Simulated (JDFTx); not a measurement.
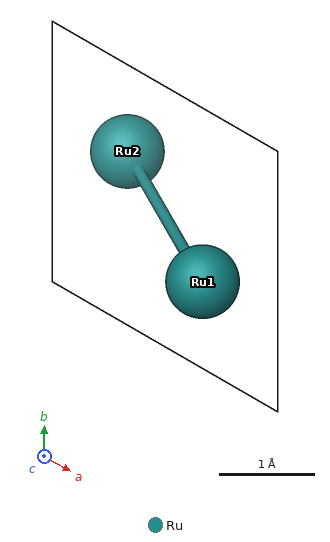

Figure 1. The structure as given in the input (ball-and-stick view of the cell of the calculation, along the c axis; atoms are numbered from 1 in the order of the input).

Run report: Ru, single-point calculation at one volume of an equation of state

System: Ru (2 atoms in the cell).
Method: Kohn-Sham DFT of a periodic cell, PBE, PseudoDojo-SR-PBE-0.5-standard, no spin polarisation (JDFTx 1.7.0 (patched build)).

The structure derives from an entry of the Crystallography Open Database. It belongs to a series of runs on one base structure; here: volume scaled by 1.04.

## Output
```
*************** JDFTx 1.7.0 (patched build) ***************

Input parsed successfully to the following command list (including defaults):
[... the input with its defaults ...]

---------- Setting up symmetries ----------

Found 24 point-group symmetries of the bravais lattice
Found 24 space-group symmetries with basis
Applied RMS atom displacement 2.99097e-10 bohrs to make symmetries exact.

---------- Initializing the Grid ----------
R =
[      5.18051     -2.59025            0  ]
[            0      4.48645            0  ]
[            0            0       8.1981  ]
unit cell volume = 190.541
G =
[    1.21285    0.70024         -0  ]
[          0    1.40048          0  ]
[          0         -0    0.76642  ]
Minimum fftbox size, Smin = [  44  44  68  ]
Chosen fftbox size, S = [  48  48  70  ]

---------- Initializing tighter grid for wavefunction operations ----------
R =
[      5.18051     -2.59025            0  ]
[            0      4.48645            0  ]
[            0            0       8.1981  ]
unit cell volume = 190.541
G =
[    1.21285    0.70024         -0  ]
[          0    1.40048          0  ]
[          0         -0    0.76642  ]
Minimum fftbox size, Smin = [  32  32  48  ]
Chosen fftbox size, S = [  32  32  48  ]

---------- Exchange Correlation functional ----------
Initalized PBE GGA exchange.
Initalized PBE GGA correlation.

---------- Setting up pseudopotentials ----------
Width of ionic core gaussian charges (only for fluid interactions / plotting) set to 0

Reading pseudopotential file 'pseudo/Ru.upf':
  'Ru' pseudopotential, 'PBE' functional
  Generated using ONCVPSP code by D. R. Hamann
  16 valence electrons, 4 orbitals, 6 projectors, 1001 radial grid points, with lMax = 2
    4S    l: 0   occupation:  2.0   eigenvalue: -2.806593
    4P    l: 1   occupation:  6.0   eigenvalue: -1.705763
    4D    l: 2   occupation:  7.0   eigenvalue: -0.191184
    5S    l: 0   occupation:  1.0   eigenvalue: -0.155807
  Core radius for overlap checks: 1.34 bohrs.

Initialized 1 species with 2 total atoms.

Folded 1 k-points by 11x11x6 to 726 k-points.

---------- Setting up k-points, bands, fillings ----------
Reduced to 64 k-points under symmetry.
Computing the number of bands and number of electrons
Calculating initial fillings.
nElectrons:  32.000000   nBands: 23   nStates: 64

----- Setting up reduced wavefunction bases (one per k-point) -----
average nbasis = 2477.172 , ideal nbasis = 2477.173

---------- Setting up ewald sum ----------
Optimum gaussian width for ewald sums = 2.045194 bohr.
Real space sum over 1521 unit cells with max indices [  6  6  4  ]
Reciprocal space sum over 2057 terms with max indices [  5  5  8  ]

---------- Allocating electronic variables ----------
Initializing wave functions:  linear combination of atomic orbitals
Note: number of bands (23) exceeds available atomic orbitals (20)
Ru pseudo-atom occupations:   s ( 2 0 )  p ( 6 )  d ( 8 )
	FillingsUpdate:  mu: +0.807241825  nElectrons: 32.000000
LCAOMinimize: Iter:   0  F: -190.3850316217022964  |grad|_K:  2.252e-03  alpha:  1.000e+00
	FillingsUpdate:  mu: +0.851413668  nElectrons: 32.000000
LCAOMinimize: Iter:   1  F: -190.4465699205724434  |grad|_K:  1.432e-05  alpha:  6.964e-01  linmin:  1.667e-01  cgtest: -7.228e-01
	FillingsUpdate:  mu: +0.851422021  nElectrons: 32.000000
[... 5 lines of inner loops ...]
	FillingsUpdate:  mu: +0.851210768  nElectrons: 32.000000
LCAOMinimize: Iter:   5  F: -190.4465726154491279  |grad|_K:  4.001e-09  alpha:  6.331e-01  linmin: -1.484e-01  cgtest:  8.382e-01
LCAOMinimize: Encountered beta<0, resetting CG.
LCAOMinimize: Converged (|Delta F|<1.000000e-06 for 2 iters).

-------- Electronic minimization -----------
Will mix electronic density at each iteration.
	FillingsUpdate:  mu: +0.851210768  nElectrons: 32.000000
	FillingsUpdate:  mu: +0.844716319  nElectrons: 32.000000
SCF: Cycle:  0   F: -190.508000262525087   dF: -6.143e-02   |Residual|: 9.247e-02   |deigs|: 1.793e-01
	FillingsUpdate:  mu: +0.830549505  nElectrons: 32.000000
SCF: Cycle:  1   F: -190.515531841301907   dF: -7.532e-03   |Residual|: 2.762e-02   |deigs|: 1.661e-02
	FillingsUpdate:  mu: +0.827739496  nElectrons: 32.000000
SCF: Cycle:  2   F: -190.515747186725775   dF: -2.153e-04   |Residual|: 1.173e-02   |deigs|: 3.073e-03
	FillingsUpdate:  mu: +0.828204634  nElectrons: 32.000000
SCF: Cycle:  3   F: -190.515749882296262   dF: -2.696e-06   |Residual|: 2.734e-03   |deigs|: 8.137e-04
	FillingsUpdate:  mu: +0.827859110  nElectrons: 32.000000
SCF: Cycle:  4   F: -190.515756651319236   dF: -6.769e-06   |Residual|: 9.687e-04   |deigs|: 4.215e-04
	FillingsUpdate:  mu: +0.827637278  nElectrons: 32.000000
SCF: Cycle:  5   F: -190.515756889516439   dF: -2.382e-07   |Residual|: 9.013e-04   |deigs|: 2.862e-04
	FillingsUpdate:  mu: +0.827759746  nElectrons: 32.000000
SCF: Cycle:  6   F: -190.515757543911946   dF: -6.544e-07   |Residual|: 8.883e-05   |deigs|: 1.537e-04
	FillingsUpdate:  mu: +0.827752703  nElectrons: 32.000000
SCF: Cycle:  7   F: -190.515757559428181   dF: -1.552e-08   |Residual|: 3.926e-05   |deigs|: 1.066e-05
	FillingsUpdate:  mu: +0.827759408  nElectrons: 32.000000
SCF: Cycle:  8   F: -190.515757563932965   dF: -4.505e-09   |Residual|: 2.208e-05   |deigs|: 9.736e-06
	FillingsUpdate:  mu: +0.827757489  nElectrons: 32.000000
SCF: Cycle:  9   F: -190.515757564896006   dF: -9.630e-10   |Residual|: 1.373e-05   |deigs|: 6.067e-06
	FillingsUpdate:  mu: +0.827754199  nElectrons: 32.000000
SCF: Cycle: 10   F: -190.515757565099591   dF: -2.036e-10   |Residual|: 8.355e-06   |deigs|: 6.826e-06
SCF: Converged (|Delta E|<1.000000e-09 for 2 iters).

Setting wave functions to eigenvectors of Hamiltonian

# Stress tensor in Cartesian coordinates [Eh/a0^3]:
[  0.000224834            0            0  ]
[            0  0.000224834            0  ]
[            0            0  0.000250971  ]

# Ionic positions in lattice coordinates:
ion Ru   0.666666666666667   0.333333333333333   0.750000000000000 1
ion Ru   0.333333333333333   0.666666666666667   0.250000000000000 1

# Forces in Cartesian coordinates:
force Ru   0.000000000000000  -0.000000000000000  -0.000000000000000 1
force Ru   0.000000000000000   0.000000000000000  -0.000000000000000 1

# Energy components:
   Eewald =     -161.8621964347702544
       EH =       29.3091780419077494
     Eloc =     -116.1781251738750171
      Enl =       15.5711558188931161
      Exc =      -34.1013314259318250
 Exc_core =       11.6458410129046950
       KE =       65.1003736372722841
-------------------------------------
     Etot =     -190.5151045235992342
       TS =        0.0006530415003434
-------------------------------------
        F =     -190.5157575650995909

IonicMinimize: Iter:   0  F: -190.515757565099591  |grad|_K:       -nan
IonicMinimize: None of the convergence criteria satisfied after 0 iterations.

#--- Lowdin population analysis ---
# oxidation-state Ru +0.093 +0.093

Dumping 'run.eigStats' ...
	eMin: -1.855331 at state 0 ( [ +0.000000 +0.000000 +0.000000 ] spin 0 )
	HOMO: +0.827055 at state 12 ( [ +0.000000 +0.272727 +0.000000 ] spin 0 )
	mu  : +0.827754
	LUMO: +0.827909 at state 18 ( [ +0.000000 +0.363636 +0.333333 ] spin 0 )
	eMax: +1.508781 at state 4 ( [ +0.000000 +0.090909 +0.000000 ] spin 0 )
	HOMO-LUMO gap: +0.000854
	Optical gap  : +0.002430 at state 18 ( [ +0.000000 +0.363636 +0.333333 ] spin 0 )
Done!
```

This output came from the following input.

## Input
```
lattice \
    5.1805078874    -2.5902539436     0.0000000000 \
    0.0000000000     4.4864514350     0.0000000000 \
    0.0000000000     0.0000000000     8.1980991657
coords-type Lattice
ion Ru     0.6666666667     0.3333333333     0.7500000000 1
ion Ru     0.3333333333     0.6666666667     0.2500000000 1

ion-species pseudo/Ru.upf
elec-cutoff 42 336
elec-ex-corr gga-PBE
kpoint-folding 11 11 6
elec-smearing Fermi 0.0018374661
elec-n-bands 23
electronic-SCF nIterations 100 energyDiffThreshold 1e-09
electronic-minimize nIterations 30 energyDiffThreshold 1e-7
forces-output-coords Cartesian

dump-name run.$VAR
dump End Ecomponents EigStats BandEigs Kpoints Forces Stress ElecDensity Dtot KEdensity
```

Run as:
```bash
jdftx -c 1 -i Ru.in -o Ru.out
```

## Key numbers

- outcome: converged
- space group (tolerance 0.01 Å): P6₃/mmc (194)
- electrons treated: 32
- free energy: −5184.1979 eV
- Fermi energy: 22.524 eV
- gap on the k-point mesh: none (metallic)
- pressure: −6.87 GPa
- largest force (length of the vector): under 0.001 eV/Å
- hardware: 1 thread of Intel Xeon (Sapphire Rapids), 64 GiB of memory available, shared host
- wall time: 63 s
- peak memory: 0.22 GiB

## Remarks

The cell is under a tension of 6.9 GPa at this level, so it is not at its volume of zero pressure.
